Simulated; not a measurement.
## Geometry relaxation of GeSe (part 3 of 3)

GeSe (Pnma, 8 atoms in the cell); DFT PBE+D3(BJ), scalar-relativistic, plane waves, PAW, no spin polarisation; cutoff 420 eV, 4×8×6 k-mesh, Gaussian smearing of 0.02 eV. The structure derives from an entry of the Crystallography Open Database.

Geometry of the input (Å; fractional positions):
```
10.7900  0.0000  0.0000
0.0000  3.8200  0.0000
0.0000  0.0000  4.3800
Ge 0.1210  0.7500  0.8940
Ge 0.6210  0.7500  0.6060
Ge 0.3790  0.2500  0.3940
Ge 0.8790  0.2500  0.1060
Se 0.8520  0.7500  0.4970
Se 0.3520  0.7500  0.0030
Se 0.6480  0.2500  0.9970
Se 0.1480  0.2500  0.5030
```

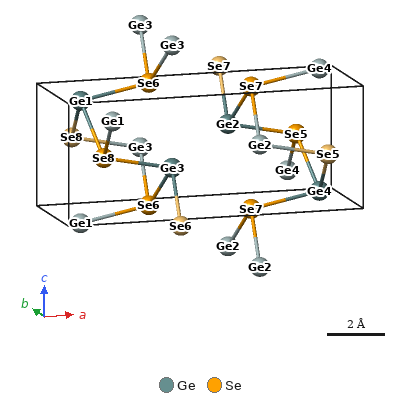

Fig. 1: The geometry at step 5 of the log (ball-and-stick view of the cell of the calculation, seen slightly off an axis; neighbours outside the cell are drawn fainter; atoms are numbered from 1 in the order of the input).

Output, continued
```
--- Forces (eV/Å), atoms counted from 1 ---
  atom   1  Ge    -0.00008030     0.00000000     0.00153056
  atom   2  Ge    -0.00008030    -0.00000000    -0.00153056
  atom   3  Ge     0.00008030     0.00000000     0.00153056
  atom   4  Ge     0.00008030    -0.00000000    -0.00153056
  atom   5  Se     0.00020348     0.00000000     0.00161931
  atom   6  Se     0.00020348    -0.00000000    -0.00161931
  atom   7  Se    -0.00020348     0.00000000     0.00161931
  atom   8  Se    -0.00020348    -0.00000000    -0.00161931
  max |Σ_I F_I| component: 2.17e-19 eV/Å
--- Stress (GPa, compression-positive) ---
       -0.006992       0.000000       0.000000
        0.000000      -0.012725      -0.000000
        0.000000      -0.000000      -0.014188
  P = ⅓ Tr σ = -0.0113 GPa (-0.113 kbar)
--- Band table (eV; the first three rows and the last of 60) ---
  k-point 0: bands = ["-39.2619", "-39.2618", "-39.2618", "-39.2617", "-39.2607", "-39.2607", "-39.2604", "-39.2604", "-39.2269", "-39.2266", "-39.2266", "-39.2263", "-39.2241", "-39.2239", "-39.2238", "-39.2237", "-39.2130", "-39.2129", "-39.2125", "-39.2124", "-16.2676", "-16.2658", "-16.2643", "-16.2633", "-16.2632", "-16.2629", "-16.2623", "-16.2618", "-16.2379", "-16.2378", "-16.2326", "-16.2322", "-16.2321", "-16.2297", "-16.2205", "-16.2179", "-16.2161", "-16.2158", "-16.2132", "-16.2130", "-6.0535", "-5.6754", "-4.7542", "-4.1729", "0.3105", "0.9103", "2.4472", "2.7484", "3.0163", "4.6217", "4.8333", "4.8905", "5.0010", "5.4544", "6.2368", "6.4762", "6.9168", "7.2335", "7.4669", "8.1021", "9.0376", "10.9591", "10.9889", "11.0055", "11.3215", "11.6462", "11.8263", "12.4796", "13.2064", "13.5012", "13.8814", "14.1199"]
  k-point 1: bands = ["-39.2619", "-39.2618", "-39.2618", "-39.2617", "-39.2607", "-39.2606", "-39.2605", "-39.2604", "-39.2268", "-39.2266", "-39.2266", "-39.2263", "-39.2240", "-39.2239", "-39.2238", "-39.2237", "-39.2130", "-39.2128", "-39.2126", "-39.2125", "-16.2673", "-16.2656", "-16.2645", "-16.2635", "-16.2632", "-16.2632", "-16.2624", "-16.2620", "-16.2373", "-16.2370", "-16.2326", "-16.2323", "-16.2320", "-16.2299", "-16.2203", "-16.2181", "-16.2161", "-16.2156", "-16.2136", "-16.2132", "-5.9287", "-5.5577", "-4.7532", "-4.2240", "-0.0707", "0.7798", "1.6441", "2.3233", "3.2059", "4.8969", "5.1553", "5.3891", "5.5505", "5.5954", "6.3000", "6.8323", "6.9171", "7.0752", "7.6524", "8.0305", "9.1017", "10.3358", "10.8931", "10.9897", "11.2260", "11.3064", "12.0718", "12.0977", "12.4784", "13.1161", "13.5417", "13.6872"]
  k-point 2: bands = ["-39.2619", "-39.2618", "-39.2618", "-39.2617", "-39.2607", "-39.2606", "-39.2605", "-39.2604", "-39.2268", "-39.2266", "-39.2265", "-39.2264", "-39.2240", "-39.2239", "-39.2238", "-39.2237", "-39.2129", "-39.2128", "-39.2127", "-39.2125", "-16.2664", "-16.2648", "-16.2647", "-16.2642", "-16.2640", "-16.2632", "-16.2630", "-16.2625", "-16.2356", "-16.2352", "-16.2328", "-16.2325", "-16.2316", "-16.2304", "-16.2199", "-16.2186", "-16.2159", "-16.2151", "-16.2144", "-16.2138", "-5.5883", "-5.2348", "-4.8419", "-4.4269", "-0.4937", "0.4750", "0.5946", "1.4948", "3.7003", "5.2206", "5.5774", "5.9750", "6.2456", "6.3410", "6.3586", "6.8024", "6.8625", "7.6791", "7.7343", "8.3053", "9.3437", "9.6419", "9.8912", "10.4638", "10.5283", "11.2666", "11.3070", "11.4989", "11.8931", "12.4356", "13.0845", "14.1639"]
  k-point 59: bands = ["-39.2619", "-39.2619", "-39.2619", "-39.2619", "-39.2602", "-39.2602", "-39.2602", "-39.2602", "-39.2266", "-39.2266", "-39.2266", "-39.2266", "-39.2239", "-39.2239", "-39.2239", "-39.2239", "-39.2126", "-39.2126", "-39.2126", "-39.2126", "-16.2693", "-16.2693", "-16.2693", "-16.2693", "-16.2577", "-16.2577", "-16.2577", "-16.2577", "-16.2352", "-16.2352", "-16.2352", "-16.2352", "-16.2270", "-16.2270", "-16.2270", "-16.2270", "-16.2116", "-16.2116", "-16.2116", "-16.2116", "-4.3968", "-4.3968", "-4.3968", "-4.3968", "0.4155", "0.4155", "0.4155", "0.4155", "3.5882", "3.5882", "3.5882", "3.5882", "4.3718", "4.3718", "4.3718", "4.3718", "6.8308", "6.8308", "6.8308", "6.8308", "10.8807", "10.8807", "10.8807", "10.8807", "13.1691", "13.1691", "13.1691", "13.1691", "14.9573", "14.9573", "14.9573", "14.9573"]
--- Relaxed structure (8 steps of the walk, 7 accepted, 1 SCFs on fresh bases) ---
  F+E_penalty+E_count = -39060.90917578 eV   max|allowed force component| = 1.619e-3 eV/Å   (the final SCF, on the basis selected at the relaxed cell)
  cell:  # Å, volume = 188.2198 Å³
    - [10.959905786095282, 1.21333831766263e-32, 8.824434136750234e-33]
    - [2.3430661828872824e-33, 3.8765428702330804, 2.082751832090571e-33]
    - [3.582115061998705e-33, 2.3880767079991365e-33, 4.430102698051056]
  atoms:
    - { symbol: Ge, position: [0.12322282779962189, 0.75, 0.8858428158897822] }
    - { symbol: Ge, position: [0.6232228277996219, 0.75, 0.6141571841102177] }
    - { symbol: Ge, position: [0.3767771722003781, 0.25, 0.38584281588978236] }
    - { symbol: Ge, position: [0.8767771722003781, 0.25, 0.11415718411021765] }
    - { symbol: Se, position: [0.854647375398609, 0.75, 0.5020252156997539] }
    - { symbol: Se, position: [0.35464737539860897, 0.75, -0.002025215699754077] }
    - { symbol: Se, position: [0.6453526246013911, 0.25, 1.002025215699754] }
    - { symbol: Se, position: [0.14535262460139106, 0.25, 0.49797478430024605] }
```

Trajectory as extended XYZ (Å, eV, eV/Å), 9 frames, from step=1 to step=9
```
8
Lattice="10.7900 0.0000 0.0000 0.0000 3.8200 0.0000 0.0000 0.0000 4.3800" Properties=species:S:1:pos:R:3:forces:R:3 step=1 energy=-39060.81866 pressure_GPa=3.23
Ge    1.3056    2.8650    3.9157   -0.1149   0.0000  -0.0168
Ge    6.7006    2.8650    2.6543   -0.1149   0.0000   0.0168
Ge    4.0894    0.9550    1.7257    0.1149   0.0000  -0.0168
Ge    9.4844    0.9550    0.4643    0.1149   0.0000   0.0168
Se    9.1931    2.8650    2.1769    0.2438   0.0000   0.0000
Se    3.7981    2.8650    0.0131    0.2438   0.0000   0.0000
Se    6.9919    0.9550    4.3669   -0.2438   0.0000   0.0000
Se    1.5969    0.9550    2.2031   -0.2438   0.0000   0.0000
8
Lattice="11.3138 0.0000 0.0000 0.0000 3.9821 0.0000 0.0000 0.0000 4.5714" Properties=species:S:1:pos:R:3:forces:R:3 step=2 energy=-39060.68201 pressure_GPa=-2.67 accepted=F
Ge    1.4725    2.9866    4.0138   -0.0436   0.0000   0.1398
Ge    7.1294    2.9866    2.8433   -0.0436   0.0000  -0.1398
Ge    4.1845    0.9955    1.7281    0.0436   0.0000   0.1398
Ge    9.8414    0.9955    0.5576    0.0436   0.0000  -0.1398
Se    9.6387    2.9866    2.2365   -0.0133   0.0000   0.1467
Se    3.9818    2.9866    0.0491   -0.0133   0.0000  -0.1467
Se    7.3320    0.9955    4.5222    0.0133   0.0000   0.1467
Se    1.6751    0.9955    2.3348    0.0133   0.0000  -0.1467
8
Lattice="11.0309 0.0000 0.0000 0.0000 3.8907 0.0000 0.0000 0.0000 4.4738" Properties=species:S:1:pos:R:3:forces:R:3 step=3 energy=-39060.88608 pressure_GPa=-0.60
Ge    1.3808    2.9180    3.9415   -0.1124   0.0000   0.0698
Ge    6.8962    2.9180    2.7692   -0.1124   0.0000  -0.0698
Ge    4.1347    0.9727    1.7046    0.1124   0.0000   0.0698
Ge    9.6501    0.9727    0.5323    0.1124   0.0000  -0.0698
Se    9.4051    2.9180    2.2370    0.1097   0.0000   0.0586
Se    3.8896    2.9180   -0.0001    0.1097   0.0000  -0.0586
Se    7.1413    0.9727    4.4739   -0.1097   0.0000   0.0586
Se    1.6258    0.9727    2.2367   -0.1097   0.0000  -0.0586
8
Lattice="11.0284 0.0000 0.0000 0.0000 3.8808 0.0000 0.0000 0.0000 4.4448" Properties=species:S:1:pos:R:3:forces:R:3 step=4 energy=-39060.90004 pressure_GPa=-0.90
Ge    1.3440    2.9106    3.9323    0.0745   0.0000  -0.0444
Ge    6.8582    2.9106    2.7349    0.0745   0.0000   0.0444
Ge    4.1702    0.9702    1.7099   -0.0745   0.0000  -0.0444
Ge    9.6844    0.9702    0.5125   -0.0745   0.0000   0.0444
Se    9.4093    2.9106    2.2336   -0.0059   0.0000  -0.0374
Se    3.8951    2.9106   -0.0112   -0.0059   0.0000   0.0374
Se    7.1333    0.9702    4.4560    0.0059   0.0000  -0.0374
Se    1.6191    0.9702    2.2112    0.0059   0.0000   0.0374
8
Lattice="10.9568 0.0000 0.0000 0.0000 3.8748 0.0000 0.0000 0.0000 4.4366" Properties=species:S:1:pos:R:3:forces:R:3 step=5 energy=-39060.90660 pressure_GPa=-0.08
Ge    1.3354    2.9061    3.9083    0.0172   0.0000  -0.0064
Ge    6.8138    2.9061    2.7466    0.0172   0.0000   0.0064
Ge    4.1430    0.9687    1.6900   -0.0172   0.0000  -0.0064
Ge    9.6214    0.9687    0.5283   -0.0172   0.0000   0.0064
Se    9.3528    2.9061    2.2444    0.0285   0.0000  -0.0209
Se    3.8744    2.9061   -0.0261    0.0285   0.0000   0.0209
Se    7.0824    0.9687    4.4627   -0.0285   0.0000  -0.0209
Se    1.6040    0.9687    2.1922   -0.0285   0.0000   0.0209
8
Lattice="10.9577 0.0000 0.0000 0.0000 3.8773 0.0000 0.0000 0.0000 4.4296" Properties=species:S:1:pos:R:3:forces:R:3 step=6 energy=-39060.90792 pressure_GPa=-0.02
Ge    1.3466    2.9080    3.9341    0.0074   0.0000  -0.0048
Ge    6.8255    2.9080    2.7103    0.0074   0.0000   0.0048
Ge    4.1323    0.9693    1.7193   -0.0074   0.0000  -0.0048
Ge    9.6111    0.9693    0.4955   -0.0074   0.0000   0.0048
Se    9.3610    2.9080    2.2127    0.0090   0.0000   0.0046
Se    3.8821    2.9080    0.0021    0.0090   0.0000  -0.0046
Se    7.0756    0.9693    4.4275   -0.0090   0.0000   0.0046
Se    1.5967    0.9693    2.2169   -0.0090   0.0000  -0.0046
8
Lattice="10.9632 0.0000 0.0000 0.0000 3.8740 0.0000 0.0000 0.0000 4.4289" Properties=species:S:1:pos:R:3:forces:R:3 step=7 energy=-39060.90820 pressure_GPa=0.05
Ge    1.3497    2.9055    3.9209   -0.0021   0.0000   0.0014
Ge    6.8313    2.9055    2.7225   -0.0021   0.0000  -0.0014
Ge    4.1319    0.9685    1.7065    0.0021   0.0000   0.0014
Ge    9.6134    0.9685    0.5080    0.0021   0.0000  -0.0014
Se    9.3675    2.9055    2.2262    0.0091   0.0000  -0.0005
Se    3.8859    2.9055   -0.0118    0.0091   0.0000   0.0005
Se    7.0773    0.9685    4.4407   -0.0091   0.0000  -0.0005
Se    1.5957    0.9685    2.2027   -0.0091   0.0000   0.0005
8
Lattice="10.9599 0.0000 0.0000 0.0000 3.8765 0.0000 0.0000 0.0000 4.4301" Properties=species:S:1:pos:R:3:forces:R:3 step=8 energy=-39060.90825 pressure_GPa=-0.01
Ge    1.3505    2.9074    3.9244   -0.0002   0.0000   0.0016
Ge    6.8305    2.9074    2.7208   -0.0002   0.0000  -0.0016
Ge    4.1294    0.9691    1.7093    0.0002   0.0000   0.0016
Ge    9.6094    0.9691    0.5057    0.0002   0.0000  -0.0016
Se    9.3669    2.9074    2.2240    0.0003   0.0000   0.0017
Se    3.8869    2.9074   -0.0090    0.0003   0.0000  -0.0017
Se    7.0730    0.9691    4.4391   -0.0003   0.0000   0.0017
Se    1.5931    0.9691    2.2061   -0.0003   0.0000  -0.0017
8
Lattice="10.9599 0.0000 0.0000 0.0000 3.8765 0.0000 0.0000 0.0000 4.4301" Properties=species:S:1:pos:R:3:forces:R:3 step=9 energy=-39060.90918 pressure_GPa=-0.01
Ge    1.3505    2.9074    3.9244   -0.0001   0.0000   0.0015
Ge    6.8305    2.9074    2.7208   -0.0001   0.0000  -0.0015
Ge    4.1294    0.9691    1.7093    0.0001   0.0000   0.0015
Ge    9.6094    0.9691    0.5057    0.0001   0.0000  -0.0015
Se    9.3669    2.9074    2.2240    0.0002   0.0000   0.0016
Se    3.8869    2.9074   -0.0090    0.0002   0.0000  -0.0016
Se    7.0730    0.9691    4.4391   -0.0002   0.0000   0.0016
Se    1.5931    0.9691    2.2061   -0.0002   0.0000  -0.0016
```

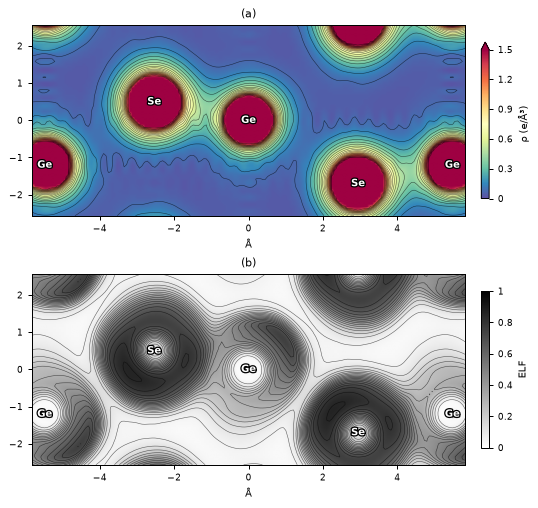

Fig. 2: (a) valence pseudo-density; (b) electron localisation function on the (010) plane of the conventional cell. The plane passes through Ge and Se nuclei. Ge–Se (2.58 Å): ρ is about 0.43 e/Å³ halfway, with its minimum of 0.39 e/Å³ about 1.2 Å from Ge; the ELF is about 0.70 at the midpoint. Away from the nuclei the density in this plane falls to 0.02 e/Å³ at its lowest. The plotted fields are those of the smooth pseudo-waves, so they aren't physical inside the PAW spheres.

Summary

| quantity | value |
| --- | --- |
| outcome | converged |
| space group (tolerance 0.01 Å) | Pnma (62) |
| electrons treated | 120 |
| free energy | −39060.9092 eV |
| Fermi energy | 8.672 eV |
| gap on the k-point mesh | 0.73 eV |
| pressure | −0.01 GPa |
| final volume | 188.22 Å³ |
| largest force (length of the vector) at the end | 0.002 eV/Å |
| final cell | a = 10.960 Å, b = 3.877 Å, c = 4.430 Å, α = 90.00°, β = 90.00°, γ = 90.00° |
| wall time | 4.1 min (CPU time 8.2 min) |
| peak memory | 0.88 GiB |

Hardware used: one thread of Intel Xeon Platinum 8259CL (Skylake/Cascade Lake). The host was shared with other jobs. The program was a development build.
